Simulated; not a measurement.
The compound is InCuO₂ (space group P6_3/mmc, No. 194), taken as the input geometry of an electronic-structure calculation (not necessarily at equilibrium).

```xyz
8
Lattice="3.3831 0.0000 0.0000 -1.6915 2.9299 0.0000 0.0000 0.0000 11.5505" Properties=species:S:1:pos:R:3 pbc="T T T"
In    0.0000    0.0000    0.0000
In    0.0000    0.0000    5.7752
Cu    0.0000    1.9532    2.8876
Cu    1.6915    0.9766    8.6629
O     0.0000    1.9532    1.0615
O     1.6915    0.9766    6.8367
O     0.0000    1.9532    4.7138
O     1.6915    0.9766   10.4890
```

Describe how the polyhedra about In are linked (bonds: In–O below 2.5 Å).

In: InO6 octahedron, sharing edges with six neighbours.

They form layers of edge-sharing octahedra parallel to (001). Their corner atoms also have Cu as close neighbours (those links are not drawn).

Centre to centre across a shared edge: 3.38 Å.

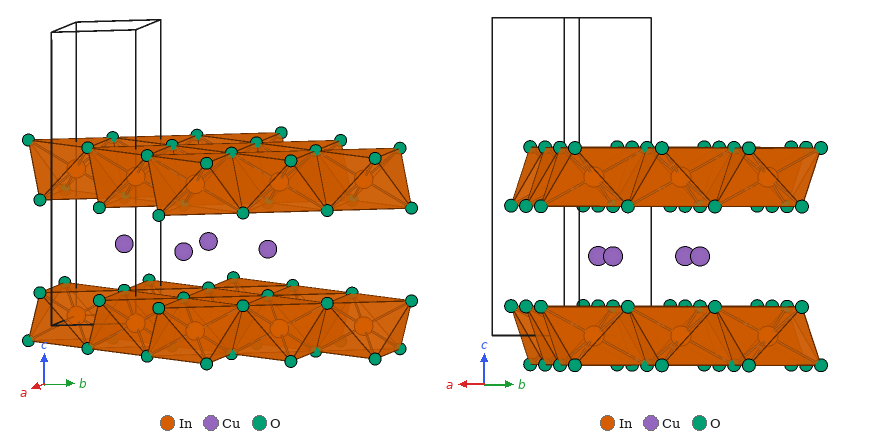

Polyhedra are drawn about In (bonds: In–O below 2.5 Å); other atoms are plain spheres. Two views of the same piece.

Run time: the calculation behind this (8 atoms in its input) took 67 s on 2 threads (processor not recorded). The program was a development build.
